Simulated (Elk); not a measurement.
**Energy of AgI along an even scaling of the cell**

System: AgI (Fm-3m, 2 atoms in the cell).
Method: Kohn-Sham DFT of a periodic cell, LDA, APW+lo converged, no spin polarisation (Elk 11.2.3 (patched build)).

The 7 runs differ only in the geometry, by an even scaling of the cell at fixed fractional positions. The structure derives from a Materials Project entry.

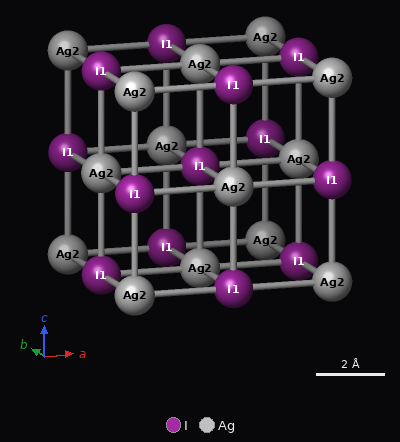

Figure 1. The structure of run 4 (ball-and-stick view of the cell 4 times as large as that of the calculation, set on its symmetry axes, seen slightly off an axis; atoms are numbered from 1 in the order of the input). An atom can appear more than once, as a periodic image.

**The input (elk.in) of run 4**
```
tasks
  0

xctype
  3

rgkmax
  10.0

gmaxvr
  20.0

lmaxapw
  10

lmaxo
  8

nrmtscf
  1.5

nxlo
  2

lorbcnd
  .true.

nempty
  8

epspot
  1e-06

epsengy
  1e-05

maxscl
  120

stype
  3

swidth
  0.001837466

tforce
  .true.

sppath
  './'

avec
  0.00000000000 5.82886023141 5.82886023141
  5.82886023141 0.00000000000 5.82886023141
  5.82886023141 5.82886023141 0.00000000000

atoms
  2
  'I.in'
  1
  0.5000000000 0.5000000000 0.5000000000   0.000 0.000 0.000
  'Ag.in'
  1
  0.0000000000 0.0000000000 0.0000000000   0.000 0.000 0.000

ngridk
  8 8 8
```

**Species file I.in of run 4**
```
 'I'                                        : spsymb
 'iodine'                                   : spname
  -53.0000                                  : spzn
   231332.6972                              : spmass
  0.274721E-06    2.6000    38.8784    600    : rminsp, rmt, rmaxsp, nrmt
  17                                        : nstsp
   1   0   1   2.00000  T                   : nsp, lsp, ksp, occsp, spcore
   2   0   1   2.00000  T
   2   1   1   2.00000  T
   2   1   2   4.00000  T
   3   0   1   2.00000  T
   3   1   1   2.00000  T
   3   1   2   4.00000  T
   3   2   2   4.00000  T
   3   2   3   6.00000  T
   4   0   1   2.00000  T
   4   1   1   2.00000  T
   4   1   2   4.00000  T
   4   2   2   4.00000  F
   4   2   3   6.00000  F
   5   0   1   2.00000  F
   5   1   1   2.00000  F
   5   1   2   3.00000  F
   1                                        : apword
    0.1500   0  F                           : apwe0, apwdm, apwve
   0                                        : nlx
   5                                        : nlorb
   0   2                                    : lorbl, lorbord
    0.1500   0  F                           : lorbe0, lorbdm, lorbve
    0.1500   1  F
   1   2                                    : lorbl, lorbord
    0.1500   0  F                           : lorbe0, lorbdm, lorbve
    0.1500   1  F
   2   2                                    : lorbl, lorbord
    0.1500   0  F                           : lorbe0, lorbdm, lorbve
    0.1500   1  F
   2   2                                    : lorbl, lorbord
    0.1500   0  F                           : lorbe0, lorbdm, lorbve
   -1.8184   0  T
   0   2                                    : lorbl, lorbord
    0.1500   0  F                           : lorbe0, lorbdm, lorbve
   -0.6456   0  T
```

**Species file Ag.in of run 4**
```
 'Ag'                                       : spsymb
 'silver'                                   : spname
  -47.0000                                  : spzn
   196631.6998                              : spmass
  0.291730E-06    2.6000    45.2731    600    : rminsp, rmt, rmaxsp, nrmt
  15                                        : nstsp
   1   0   1   2.00000  T                   : nsp, lsp, ksp, occsp, spcore
   2   0   1   2.00000  T
   2   1   1   2.00000  T
   2   1   2   4.00000  T
   3   0   1   2.00000  T
   3   1   1   2.00000  T
   3   1   2   4.00000  T
   3   2   2   4.00000  T
   3   2   3   6.00000  T
   4   0   1   2.00000  F
   4   1   1   2.00000  F
   4   1   2   4.00000  F
   4   2   2   4.00000  F
   4   2   3   6.00000  F
   5   0   1   1.00000  F
   1                                        : apword
    0.1500   0  F                           : apwe0, apwdm, apwve
   0                                        : nlx
   6                                        : nlorb
   0   2                                    : lorbl, lorbord
    0.1500   0  F                           : lorbe0, lorbdm, lorbve
    0.1500   1  F
   1   2                                    : lorbl, lorbord
    0.1500   0  F                           : lorbe0, lorbdm, lorbve
    0.1500   1  F
   2   2                                    : lorbl, lorbord
    0.1500   0  F                           : lorbe0, lorbdm, lorbve
    0.1500   1  F
   0   2                                    : lorbl, lorbord
    0.1500   0  F                           : lorbe0, lorbdm, lorbve
   -3.4920   0  T
   1   2                                    : lorbl, lorbord
    0.1500   0  F                           : lorbe0, lorbdm, lorbve
   -2.0961   0  T
   2   2                                    : lorbl, lorbord
    0.1500   0  F                           : lorbe0, lorbdm, lorbve
   -0.2735   0  T
```

Command:
```bash
OMP_NUM_THREADS=2 elk
```

Lattice vectors (Å) and fractional positions of run 4:
```
   0.000000    3.084500    3.084500
   3.084500    0.000000    3.084500
   3.084500    3.084500    0.000000
I   0.500000  0.500000  0.500000
Ag  0.000000  0.000000  0.000000
```

Run 5 has the same physical settings and fractional positions; its lattice vectors (Å) are:
```
   0.000000    3.104928    3.104928
   3.104928    0.000000    3.104928
   3.104928    3.104928    0.000000
```

**Results, with one run withheld**

| run | volume per atom (Å³) | free energy per atom, from the lowest run given (meV) | gap on the mesh (eV) |
| --- | --- | --- | --- |
| 1 | 27.586 | 0.00 | 0.35 |
| 2 | 28.173 | 13.54 | 0.41 |
| 3 | 28.759 | 29.54 | 0.46 |
| 4 | 29.346 | 47.69 | 0.52 |
| 5 | 29.933 | ? | ? |
| 6 | 30.520 | 89.21 | 0.61 |
| 7 | 31.107 | 112.06 | 0.65 |

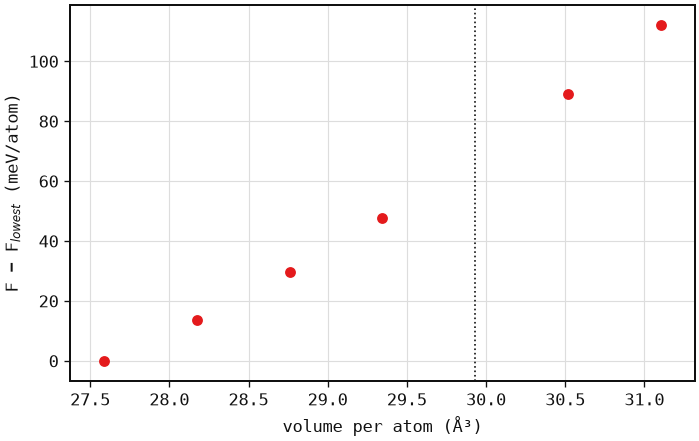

Figure 2. Free energy per atom of the runs given; the dotted line marks run 5.

Estimate the energy of run 5 from the others.

A cubic polynomial in V^(−2/3) (the Birch–Murnaghan form), fitted to the 6 runs given, misses them by under 0.01 meV per atom. With x = V^(−2/3) − 0.10545 Å⁻², it reads F = 43.097 − 13208 x + 6.3051e+05 x² + 4.6087e+06 x³ (meV per atom). At run 5 it gives 67.67 meV per atom, and the run itself gives 67.64. The fit has no minimum inside this range. The gap on the mesh goes, without turning, from 0.35 eV in run 1 to 0.65 eV in run 7; run 5 has 0.56 eV. These are gaps of this functional on this mesh, which can miss the band edges; they aren't the measured gap.

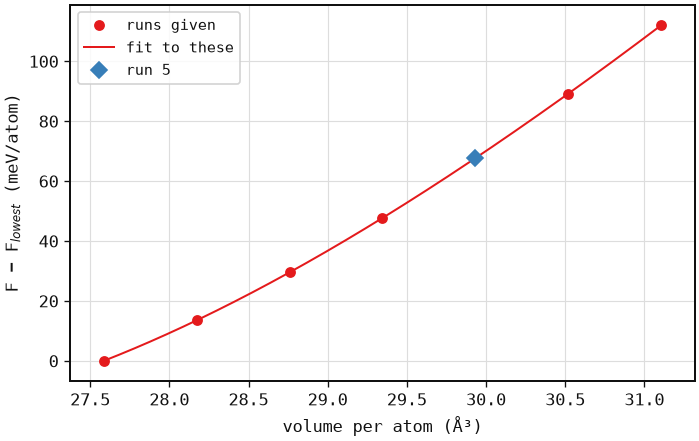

Figure 3. The fit and the withheld run.

**End of the output (run 5)**
```
[...]

Charges :
 core                        :    64.00000000
 valence                     :    36.00000000
 interstitial                :    3.345033692
 muffin-tins (core leakage)
  species : 1 (I)
   atom 1                    :    50.88804277     (  0.2018921902E-03)
  species : 2 (Ag)
   atom 1                    :    45.76692354     ( -0.1153528263E-05)
 total in muffin-tins        :    96.65496631
 total calculated charge     :    99.99977060
 total charge                :    100.0000000
 error                       :   0.2293981275E-03

┌──────────────────────────────┐
│ Self-consistent loop stopped │
└──────────────────────────────┘

Warning : core states of species 1 leak from the muffin-tin :   0.2018921902E-03

Wrote STATE.OUT

Forces :
 species :    1 (I)
  atom :    1
   Hellmann-Feynman          :     0.00000000   -0.00000000    0.00000000
   IBS                       :    -0.00000000    0.00000000    0.00000000
   total force               :    -0.00000000   -0.00000000    0.00000000
   total magnitude           :     0.00000000
 species :    2 (Ag)
  atom :    1
   Hellmann-Feynman          :     0.00000000   -0.00000000   -0.00000000
   IBS                       :    -0.00000000    0.00000000    0.00000000
   total force               :     0.00000000    0.00000000   -0.00000000
   total magnitude           :     0.00000000
```

Warnings of the run: core states of species 1 leak from the muffin-tin.

Time and hardware: 7 timed runs behind this (LDA equation of state; inputs of 2 atoms) took 33 to 39 s of wall time each (median 38 s), on 2 threads of Arm Neoverse V2. The hosts were shared with other jobs.
